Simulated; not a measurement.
**Two runs on WN**

System: WN (Fm-3m, 2 atoms in the cell).
Method of run 1: DFT with PBE, PAW plane waves, no spin polarisation.

The structure derives from an entry of the Crystallography Open Database. Text and figures count atoms from 1; the logs count them from 0 in places.

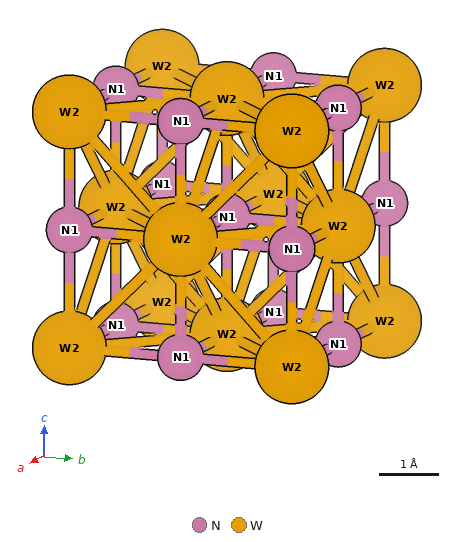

The input geometry (ball-and-stick view of the cell 4 times as large as that of the calculation, set on its symmetry axes, seen slightly off an axis; atoms are numbered from 1 in the order of the input).

### Input, run 1
```yaml
crystal:
  lattice:
    - [0.0, 2.053369, 2.053369]
    - [2.053369, 0.0, 2.053369]
    - [2.053369, 2.053369, 0.0]
  atoms:
    - { symbol: "N", position: [0.5, 0.5, 0.5] }
    - { symbol: W, position: [0.0, 0.0, 0.0] }
  symmetry: { tolerance: 0.0003 }
kpoints:
  mp_grid: { grid: [7, 7, 7], shift: [0, 0, 0] }
magnetization:
  spin_polarized: false
scf:
  occupations: { method: fermi_dirac }
hamiltonian:
  pseudopotentials: { kind: paw }
  xc: pbe
basis:
  ecutwfc: 420
output:
  forces: true
  stress: true
  eigenvalues: true
```

Launched with:
```bash
dft run input.yaml --threads 1 --pin off --max-ram 2560MiB --backend cpu --events-out ev --progress --plain --runs-dir out
```

Hardware: 1 thread of AMD EPYC (Zen 5), 128 GiB of memory available, shared host.

### Output, shortened to warnings, some set-up lines, iterations and results (run 1)
```
Basis set: ecut = 420 eV, 331 PW (Γ), exchange–correlation on 40×40×40 points (8 copies of the dense FFT grid, shifted against one another)
Symmetry: 48 space group operations
k-points: 20 of 343
Initial density: superposition of atomic densities (neutral atoms: chi_scale 0, normalization atom), corrected by the library's trained network
[...]
SCF iter   1: F=—  HF=-10767.394698 eV  |F-HF|=—  |Δ(HF+E_count)|=         —  Δρ=5.43e-3  dr2=4.45e-3  ethr=1.77e-3  ⟨swp⟩=5.0  Hψ=1345  notcnv=0
SCF iter   2: F=—  HF=-10767.394370 eV  |F-HF|=—  |Δ(HF+E_count)|=   3.28e-4  Δρ=2.42e-3  dr2=7.70e-4  ethr=2.34e-5  ⟨swp⟩=1.8  Hψ=476  notcnv=0
SCF iter   3: F=—  HF=-10767.394387 eV  |F-HF|=—  |Δ(HF+E_count)|=   1.75e-5  Δρ=3.05e-4  dr2=5.92e-6  ethr=4.05e-6  ⟨swp⟩=2.2  Hψ=367  notcnv=0
SCF iter   4: F=—  HF=-10767.394385 eV  |F-HF|=—  |Δ(HF+E_count)|=   2.19e-6  Δρ=5.60e-5  dr2=3.34e-7  ethr=3.11e-8  ⟨swp⟩=2.0  Hψ=471  notcnv=0
SCF iter   5: F=-10767.394385 eV  HF=-10767.394385 eV  |F-HF|=2.22e-9  |Δ(HF+E_count)|=   4.40e-8  Δρ=7.40e-6  dr2=5.27e-9  ethr=1.76e-9  ⟨swp⟩=2.9  Hψ=468  notcnv=0
SCF iter   6: F=-10767.394385 eV  HF=-10767.394385 eV  |F-HF|=9.46e-11  |Δ(HF+E_count)|=  9.70e-10  Δρ=1.03e-6  dr2=1.27e-10  ethr=2.77e-11  ⟨swp⟩=1.7  Hψ=898  notcnv=0
SCF 1 converged in 6 iterations: F = -10767.394385 eV  dr2 = 1.27e-10
SCF converged after 6 iterations
Free energy (F): -10767.394385 eV
Harris-Foulkes:  -10767.394385 eV  (|F-HF|=9.46e-11)
Internal energy: -10767.365745 eV  (E = F + TS)
E sigma→0 (E₀):  -10767.380065 eV
Entropy (-TS):   -0.028640 eV (-14.320 meV/atom)
Fermi energy:    27.583064 eV
--- Per-component energies (eV) ---
  E_band       = 34.662368
  E_kinetic    = 601.754584
  E_local      = -551.917523  (includes V_loc(G=0)·N_el)
  E_nonlocal   = 47.901471
  E_hartree    = 202.866004
  E_xc         = -332.368078
  E_vxc        = -322.412668  (∫ρ·V_xc dr)
  E_paw        = -8691.723003  (= ΣΔE_a)
  E_vpaw       = -146.395865  (= ΣTr[D̂ρ^β])
  E_aug_tail   = 0.000060  (compensation charges beyond the density's cutoff)
  E_ewald      = -2043.879261
  E_smearing   = -0.028640  (= −TS)
  E_closure    = 0.000000  (closes the sum)
  Σ components = -10767.394385   (vs F -10767.394385, Δ=0.00e0)
--- Forces (eV/Å), atoms counted from 1 ---
  atom   1  N      0.00000000    -0.00000000    -0.00000000
  atom   2  W     -0.00000000     0.00000000    -0.00000000
  max |Σ_I F_I| component: 1.16e-29 eV/Å
--- Stress (GPa, compression-positive) ---
       91.282572       0.000000       0.000000
        0.000000      91.282572       0.000000
       -0.000000       0.000000      91.282572
  P = ⅓ Tr σ = 91.2826 GPa (912.826 kbar)
```

The input of run 2 differs as follows (lines with − go, lines with + come):
```diff
-  occupations: { method: fermi_dirac }
+  occupations: { method: fermi_dirac, width: 0.01 }
```

Predict how the results change.

The energy of run 2 (smearing taken to zero) is 1.8 meV per atom higher, which measures how much it depends on this numerical setting. The pressure goes from 91.28 to 91.06 GPa. The number of SCF iterations is the same.

### Output, shortened to warnings, some set-up lines, iterations and results (run 2)
```
Basis set: ecut = 420 eV, 331 PW (Γ), exchange–correlation on 40×40×40 points (8 copies of the dense FFT grid, shifted against one another)
Symmetry: 48 space group operations
k-points: 20 of 343
Initial density: superposition of atomic densities (neutral atoms: chi_scale 0, normalization atom), corrected by the library's trained network
[...]
SCF iter   1: F=—  HF=-10767.377095 eV  |F-HF|=—  |Δ(HF+E_count)|=         —  Δρ=5.92e-3  dr2=4.29e-3  ethr=1.77e-3  ⟨swp⟩=6.0  Hψ=1398  notcnv=0
SCF iter   2: F=—  HF=-10767.376860 eV  |F-HF|=—  |Δ(HF+E_count)|=   2.35e-4  Δρ=2.78e-3  dr2=7.89e-4  ethr=2.26e-5  ⟨swp⟩=2.2  Hψ=578  notcnv=0  defer=11
SCF iter   3: F=—  HF=-10767.376877 eV  |F-HF|=—  |Δ(HF+E_count)|=   1.67e-5  Δρ=3.19e-4  dr2=7.05e-6  ethr=4.15e-6  ⟨swp⟩=2.3  Hψ=433  notcnv=0  defer=11
SCF iter   4: F=—  HF=-10767.376876 eV  |F-HF|=—  |Δ(HF+E_count)|=   1.32e-6  Δρ=5.14e-5  dr2=1.83e-7  ethr=3.71e-8  ⟨swp⟩=2.1  Hψ=467  notcnv=0  defer=11
SCF iter   5: F=-10767.376876 eV  HF=-10767.376876 eV  |F-HF|=6.00e-10  |Δ(HF+E_count)|=   8.47e-8  Δρ=6.75e-6  dr2=3.91e-9  ethr=9.64e-10  ⟨swp⟩=2.8  Hψ=443  notcnv=0  …
SCF iter   6: F=-10767.376876 eV  HF=-10767.376876 eV  |F-HF|=3.09e-11  |Δ(HF+E_count)|=  1.00e-10  Δρ=6.46e-7  dr2=4.73e-11  ethr=2.06e-11  ⟨swp⟩=3.5  Hψ=994  notcnv=0
SCF 1 converged in 6 iterations: F = -10767.376876 eV  dr2 = 4.73e-11
SCF converged after 6 iterations
Free energy (F): -10767.376876 eV
Harris-Foulkes:  -10767.376876 eV  (|F-HF|=3.09e-11)
Internal energy: -10767.375869 eV  (E = F + TS)
E sigma→0 (E₀):  -10767.376372 eV
Entropy (-TS):   -0.001006 eV (-0.503 meV/atom)
Fermi energy:    27.457426 eV
--- Per-component energies (eV) ---
  E_band       = 34.559680
  E_kinetic    = 601.712984
  E_local      = -551.779121  (includes V_loc(G=0)·N_el)
  E_nonlocal   = 47.875680
  E_hartree    = 202.768897
  E_xc         = -332.362824
  E_vxc        = -322.405323  (∫ρ·V_xc dr)
  E_paw        = -8691.712284  (= ΣΔE_a)
  E_vpaw       = -146.382569  (= ΣTr[D̂ρ^β])
  E_aug_tail   = 0.000060  (compensation charges beyond the density's cutoff)
  E_ewald      = -2043.879261
  E_smearing   = -0.001006  (= −TS)
  E_closure    = -0.000000  (closes the sum)
  Σ components = -10767.376876   (vs F -10767.376876, Δ=0.00e0)
--- Forces (eV/Å), atoms counted from 1 ---
  atom   1  N      0.00000000    -0.00000000     0.00000000
  atom   2  W     -0.00000000    -0.00000000     0.00000000
  max |Σ_I F_I| component: 6.97e-30 eV/Å
--- Stress (GPa, compression-positive) ---
       91.063483       0.000000      -0.000000
        0.000000      91.063483       0.000000
        0.000000       0.000000      91.063483
  P = ⅓ Tr σ = 91.0635 GPa (910.635 kbar)
```

### The two runs side by side

```csv
quantity,run 1,run 2
outcome,converged,converged
free energy per atom (eV),−5383.6972,−5383.6884
"energy per atom, smearing taken to zero (eV)",−5383.6900,−5383.6882
pressure (GPa),91.28,91.06
largest force (eV/Å),0.000,0.000
SCF iterations,6,6
irreducible k-points,20,20
plane waves at Γ,331,331
```

For both runs: Spin–orbit coupling is left out, which matters for W. The cell holds an odd number of electrons but the run has no spin polarisation. The cell is under a pressure of 91 GPa at this level, so it is not at its volume of zero pressure.

Of two timed runs behind this (inputs of 2 atoms), the shorter took 0.33 s of wall time and the longer 0.36 s, on one thread of AMD EPYC 9R45 (Zen 5). The machines were shared, so the times are rough. The program was a development build.
